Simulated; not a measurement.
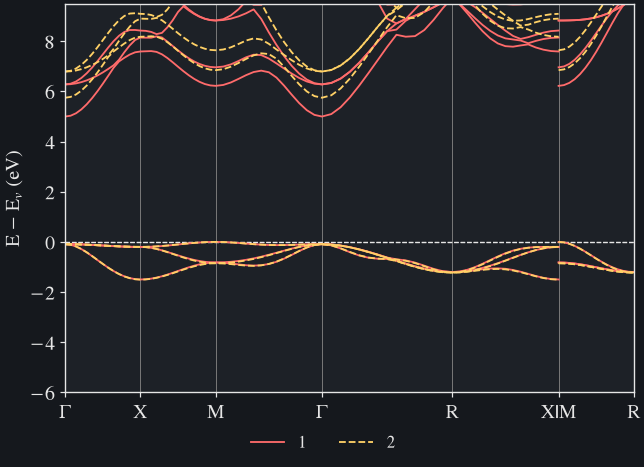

Band structures of CsCl-type RbCl, space group Pm-3m (No. 221), 2 atoms in the cell (cubic a = 3.936 Å), by two methods on the same cell. Each is counted from its own valence-band top.

**Which curve is which? The methods: BLYP, r2SCAN.**

1 is BLYP; 2 is r2SCAN. BLYP gives a gap of 5.00 eV along the path and r2SCAN gives a gap of 5.75 eV along the path.

Settings. BLYP: built-in PAW, no spin polarisation, no spin-orbit coupling, 7×7×7 k mesh, 420 eV cutoff, Fermi-Dirac smearing of 0.05 eV. r2SCAN: built-in PAW, no spin polarisation, no spin-orbit coupling, 7×7×7 k mesh, 500 eV cutoff, Fermi-Dirac smearing of 0.05 eV.

The PAW data sets were made with another functional. LDA, GGA and most meta-GGA functionals understate gaps. The usual form of RbCl is rocksalt.

Time and hardware: of two timed runs behind this (inputs of 2 atoms), the shorter needed 1.6 s of wall time and the longer 2.8 s, on 2 threads of Arm Neoverse V2. The hosts were shared with other jobs. The program was a development build.
